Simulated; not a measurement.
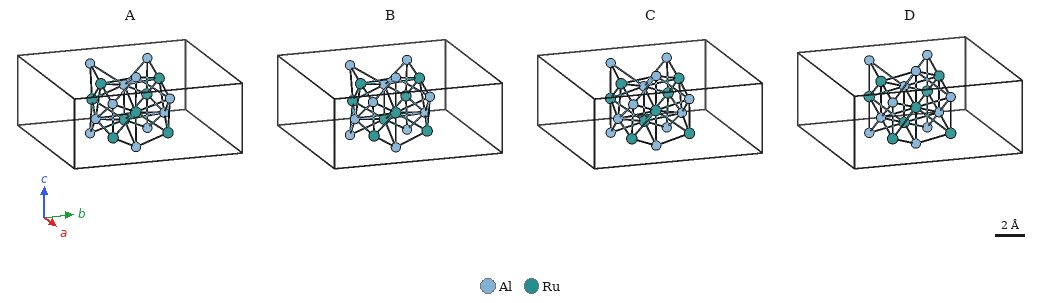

4 geometries from one relaxation of a wire of composition AlRu, in shuffled order. The picture is a ball-and-stick view of the cell of the calculation, with the vacuum cut short, seen slightly off an axis.

Case: wire along [1 1 1], 16 atoms a period.

These are results of DFT PBE, scalar-relativistic, plane waves, PAW, not measurements. (plane-wave cutoff 420 eV; k-point mesh 1 × 1 × 11; occupations gaussian; smearing width 0.05 eV; no spin polarisation; cell relaxed at fixed a, b, alpha, beta, gamma; force threshold 0.02 eV/Å; at most 45 steps)

Order the frames from highest to lowest energy.

D, C, A, B. They are steps 0, 3, 7, 13, at +1.956 eV per cell of the calculation, +0.179 eV per cell of the calculation, +96.1 meV per cell of the calculation relative to the last. The largest moves relative to the centre of the atoms, 0.44 Å, are those of Al atoms. By element the largest moves are Al 0.44 Å, Ru 0.33 Å. Along the periodic axis the drawn cell goes c 5.203 → 5.005 Å (−3.8 %). Among the contacts that change: Ru–Ru 3.004 → 2.519 Å, Ru–Ru 3.004 → 2.606 Å, Al–Al 3.004 → 2.682 Å, Al–Al 3.004 → 2.709 Å. Among the angles between lasting bonds that change: Ru–Al–Ru 180.0° → 150.1°, Ru–Al–Ru 180.0° → 161.0°, Al–Ru–Al 70.5° → 88.3°. Over 12 accepted moves (13 points after the start) the energy falls by 1.956 eV per cell of the calculation. Largest force component: 1.8 eV/Å at the start, 0.01 eV/Å at the end. At 1 point the geometry stayed and the basis and grid were re-selected for the new cell (energy shift of 3.3 meV per cell of the calculation at most each time).

Limits of the set-up: the k-point mesh may be coarse for a cell with partly filled bands.

Cost: the PBE cell relaxation behind this (16 atoms in its input) needed 2.5 min (wall time) on 4 threads of AMD EPYC 7R43 (Zen 3), with a peak memory of 2.3 GiB. Launch command: `dft run input.yaml --threads 4 --pin off --max-ram 11264MiB --backend cpu --events-out ev --progress --plain --runs-dir out`. The host was shared, so the time is rough. The program was a development build.
